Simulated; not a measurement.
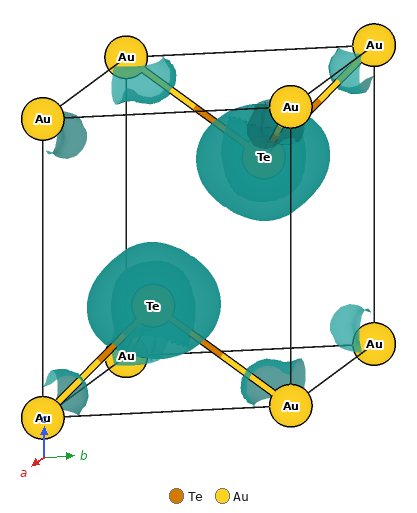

Figure 1: Te2Au. Density of the Kohn–Sham states from −0.25 to +0.25 eV about the Fermi level (the states at the Fermi level), scaled to one electron a cell: teal surface at 0.03 1/Å³, in the conventional cell seen slightly off an axis.

Space group P-3m1; the calculation finds a residual pressure of about 10 GPa at this fixed cell. Spin-orbit coupling, left out here, splits and shifts the levels of such heavy elements, by tenths of an eV up to several eV.

Computed with an electronic-structure code, DFT PBE, scalar-relativistic, plane waves, PAW.

In a PAW calculation such maps are meaningful between the atoms, not at the nuclei.

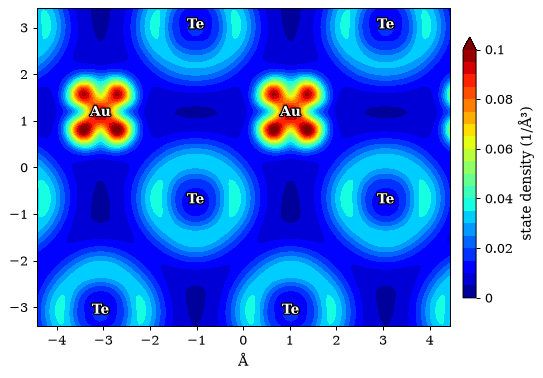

The same field as a map on the (101) plane of the conventional cell.

> Describe these states.

Löwdin projections on the PAW files' atomic orbitals give Te 5p (80 %) and Au 5d (10 %). In space (atomic cells sized by Bader volumes) the density divides as Te about 75 % and Au about 25 %.

Timing: of two timed runs behind this (inputs of 3 atoms), the shorter took 3.1 s of wall time and the longer 19 s, on one thread of Intel Xeon 6975P-C (Granite Rapids). The hosts were shared, so the times are rough. The program was a development build.
